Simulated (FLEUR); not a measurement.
## Energy of NiH along an even scaling of the cell

System: NiH (Fm-3m, 2 atoms in the cell).
Method: Kohn-Sham DFT of a periodic cell, PBE, all-electron, spin-polarised (FLEUR MaX-R8.1 (later development tree)).

The 7 runs differ only in the geometry, by an even scaling of the cell at fixed fractional positions. The structure derives from a Materials Project entry.

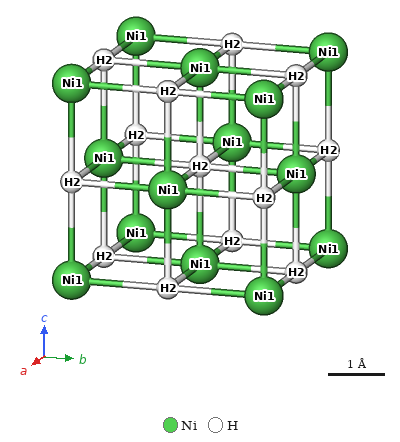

Figure 1. The structure of run 4 (ball-and-stick view of the cell 4 times as large as that of the calculation, set on its symmetry axes, seen slightly off an axis; atoms are numbered from 1 in the order of the input).

## Input of run 4
```
<?xml version="1.0" encoding="UTF-8" standalone="no"?>
<fleurInput fleurInputVersion="0.39">
   <comment>
      NiH                                                                                                 
   </comment>
   <calculationSetup>
      <cutoffs Kmax="5.0" Gmax="18.1" GmaxXC="18.1" numbands="0"/>
      <scfLoop itmax="60" minDistance="0.00001" maxIterBroyd="15" imix="Anderson" alpha="0.05" precondParam="0.0" spinf="2.0" sdNocoIR="T"/>
      <coreElectrons ctail="T" frcor="F" kcrel="0" coretail_lmax="0"/>
      <xcFunctional name="pbe" relativisticCorrections="F"/>
      <magnetism jspins="2"/>
      <soc l_soc="F" theta="0.0" phi="0.0" spav="F"/>
      <expertModes spex="0" secvar="F"/>
      <geometryOptimization l_f="T" forcealpha="1.0" forcemix="BFGS" epsdisp="0.0005" epsforce="0.0002"/>
      <ldaU l_linMix="F" mixParam="0.05" spinf="1.0"/>
   </calculationSetup>
   <cell>
      <bzIntegration valenceElectrons="19.0" mode="hist" fermiSmearingEnergy="0.00183747">
         <kPointListSelection listName="default-1"/>
         <!-- k-points included here -->
         <xi:include xmlns:xi="http://www.w3.org/2001/XInclude" href="kpts.xml"> </xi:include>
      </bzIntegration>
      <!-- symmetry operations included here -->
      <xi:include xmlns:xi="http://www.w3.org/2001/XInclude" href="sym.xml"> </xi:include>
      <bulkLattice scale="1.0">
         <bravaisMatrix>
            <row-1>    0.0000000000000000     3.4745850875501154     3.4745850875501154</row-1>
            <row-2>    3.4745850875501154     0.0000000000000000     3.4745850875501154</row-2>
            <row-3>    3.4745850875501154     3.4745850875501154     0.0000000000000000</row-3>
         </bravaisMatrix>
      </bulkLattice>
   </cell>
   <atomSpecies>
      <species name="Nickel (Ni1.001" element="Ni" atomicNumber="28">
         <mtSphere radius="1.96" gridPoints="671" logIncrement="0.018"/>
         <atomicCutoffs lmax="8" lnonsphr="6"/>
         <electronConfig flipSpins="F">
            <coreConfig>(1s1/2) (2s1/2) (2p1/2) (2p3/2)</coreConfig>
            <valenceConfig>(3s1/2) (3p1/2) (3p3/2) (4s1/2) (3d3/2) (3d5/2)</valenceConfig>
            <stateOccupation state="(3d3/2)" spinUp="1.6" spinDown="1.6"/>
            <stateOccupation state="(3d5/2)" spinUp="2.9005" spinDown="1.8995"/>
         </electronConfig>
         <energyParameters s="4" p="4" d="3" f="4"/>
         <lo type="SCLO" l="0" n="3" eDeriv="0"/>
         <lo type="SCLO" l="1" n="3" eDeriv="0"/>
         <lo type="SCLO" l="1" n="3" eDeriv="1"/>
         <lo type="SCLO" l="2" n="3" eDeriv="2"/>
         <lo type="SCLO" l="3" n="4" eDeriv="2"/>
      </species>
      <species name="Hydrogen (H)" element="H" atomicNumber="1">
         <mtSphere radius="1.16" gridPoints="395" logIncrement="0.021"/>
         <atomicCutoffs lmax="8" lnonsphr="6"/>
         <electronConfig flipSpins="F">
            <coreConfig></coreConfig>
            <valenceConfig>(1s1/2)</valenceConfig>
            <stateOccupation state="(1s1/2)" spinUp="0.500000" spinDown="0.500000"/>
         </electronConfig>
         <energyParameters s="1" p="2" d="3" f="4"/>
         <lo type="SCLO" l="0" n="1" eDeriv="2"/>
         <lo type="SCLO" l="1" n="2" eDeriv="2"/>
      </species>
   </atomSpecies>
   <atomGroups>
      <atomGroup species="Nickel (Ni1.001">
         <relPos label="                   1">.0000000000 .0000000000 .0000000000</relPos>
         <force calculate="T" relaxXYZ="TTT"/>
      </atomGroup>
      <atomGroup species="Hydrogen (H)">
         <relPos label="                   2">1.000/2.000 1.000/2.000 1.000/2.000</relPos>
         <force calculate="T" relaxXYZ="TTT"/>
      </atomGroup>
   </atomGroups>
   <output dos="F" band="F" slice="F">
      <checks vchk="F" cdinf="F"/>
      <bandDOS minEnergy="-.5*Htr" maxEnergy="0.5*Htr" sigma="0.015" storeEVData="T"/>
      <vacuumDOS vacdos="F" integ="F" star="F" nstars="0" locx1="0.0" locy1="0.0" locx2="0.0" locy2="0.0" nstm="0" tworkf="0.0"/>
      <unfoldingBand unfoldBand="F" supercellX="1" supercellY="1" supercellZ="1"/>
      <plotting iplot="0" polar="F">
         <plot TwoD="T" vec1="  1.0  0.0  0.0" vec2="  0.0  1.0  0.0" vec3="  0.0  0.0  1.0" zero="  0.0  0.0  0.0" file="plot"/>
      </plotting>
      <chargeDensitySlicing numkpt="0" minEigenval="0.0" maxEigenval="0.0" nnne="0" pallst="F"/>
      <specialOutput eonly="F"/>
      <moessbauerParams electricFieldGradient="T" isomerShift="T" coreHyperfine="T" valenceHyperfine="T"/>
      <magneticCircularDichroism mcd="F" energyLo="-10.0" energyUp="0.0"/>
   </output>
  <!-- We include the file relax.xml here to enable relaxations (see documentation) -->
  <xi:include xmlns:xi="http://www.w3.org/2001/XInclude" href="relax.xml"> <xi:fallback/> </xi:include>
</fleurInput>
```

Command:
```bash
inpgen -f crystal.txt -profile fastHighL; fleur_MPI
```

Lattice vectors (Å) and fractional positions of run 4:
```
   0.000000    1.838671    1.838671
   1.838671    0.000000    1.838671
   1.838671    1.838671    0.000000
Ni  0.000000  0.000000  0.000000
H   0.500000  0.500000  0.500000
```

Run 2 has the same physical settings and fractional positions; its lattice vectors (Å) are:
```
   0.000000    1.813821    1.813821
   1.813821    0.000000    1.813821
   1.813821    1.813821    0.000000
```

## Results, with one run withheld

| run | volume per atom (Å³) | free energy per atom, from the lowest run given (meV) |
| --- | --- | --- |
| 1 | 5.843 | 41.90 |
| 2 | 5.967 | ? |
| 3 | 6.092 | 13.39 |
| 4 | 6.216 | 5.47 |
| 5 | 6.340 | 1.10 |
| 6 | 6.465 | 0.00 |
| 7 | 6.589 | 1.88 |

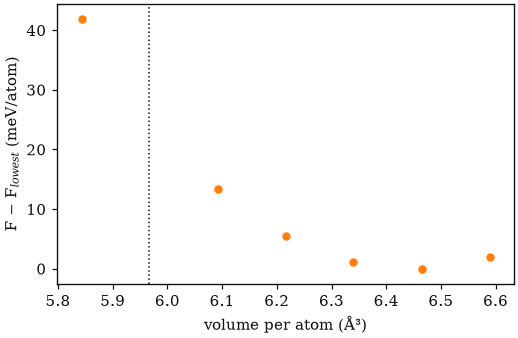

Figure 2. Free energy per atom of the runs given; the dotted line marks run 2.

Fit the runs given and predict run 2.

A cubic polynomial in V^(−2/3) (the Birch–Murnaghan form), fitted to the 6 runs given, misses them by at most 0.02 meV per atom. With x = V^(−2/3) − 0.29474 Å⁻², it reads F = 3.9376 + 1315.9 x + 1.0967e+05 x² + 59572 x³ (meV per atom). At run 2 it gives 25.47 meV per atom, and the run itself gives 25.36. The fit has its minimum at 6.446 Å³ per atom, where V d²F/dV² gives 200 GPa: the bulk modulus at this level, since symmetry fixes the shape and the positions.

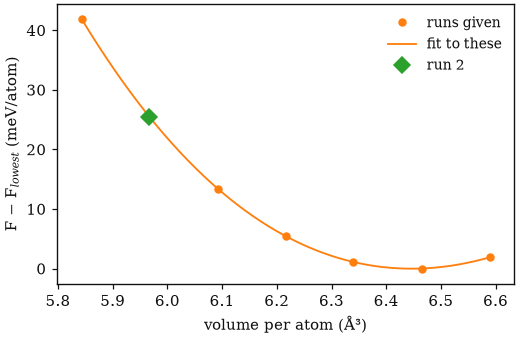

Figure 3. The fit and the withheld run.

## End of the output (run 2)
```
[...]

 Iteration:    15   Distance:       0.00525226 me/bohr^3
Nuclear radius smaller than smallest radial mesh point for atom type 2 -- skipping its core isomer shift
Nuclear radius smaller than smallest radial mesh point for atom type 2 -- skipping its isomer shift

 Iteration:    16   Distance:       0.00511581 me/bohr^3
Nuclear radius smaller than smallest radial mesh point for atom type 2 -- skipping its core isomer shift
Nuclear radius smaller than smallest radial mesh point for atom type 2 -- skipping its isomer shift

 Iteration:    17   Distance:       0.00396589 me/bohr^3
Nuclear radius smaller than smallest radial mesh point for atom type 2 -- skipping its core isomer shift
Nuclear radius smaller than smallest radial mesh point for atom type 2 -- skipping its isomer shift

 Iteration:    18   Distance:       0.00052390 me/bohr^3
Nuclear radius smaller than smallest radial mesh point for atom type 2 -- skipping its core isomer shift
Nuclear radius smaller than smallest radial mesh point for atom type 2 -- skipping its isomer shift

 Iteration:    19   Distance:       0.00008518 me/bohr^3
Nuclear radius smaller than smallest radial mesh point for atom type 2 -- skipping its core isomer shift
Nuclear radius smaller than smallest radial mesh point for atom type 2 -- skipping its isomer shift

 Iteration:    20   Distance:       0.00002540 me/bohr^3
Nuclear radius smaller than smallest radial mesh point for atom type 2 -- skipping its core isomer shift
Nuclear radius smaller than smallest radial mesh point for atom type 2 -- skipping its isomer shift

 Iteration:    21   Distance:       0.00001052 me/bohr^3
Nuclear radius smaller than smallest radial mesh point for atom type 2 -- skipping its core isomer shift
Nuclear radius smaller than smallest radial mesh point for atom type 2 -- skipping its isomer shift

 Iteration:    22   Distance:       0.00000202 me/bohr^3

 ********************************************************************
 Run finished successfully
 Stop message:
   all done
 ********************************************************************
```

Wall times with 2 atoms in the input: PBE equation of state (6 runs), 44 to 52 s each; PBE single point, 2 min. They ran on one thread of Arm Neoverse V1. This isn't a like-for-like benchmark. The hosts were shared, so the times are rough.
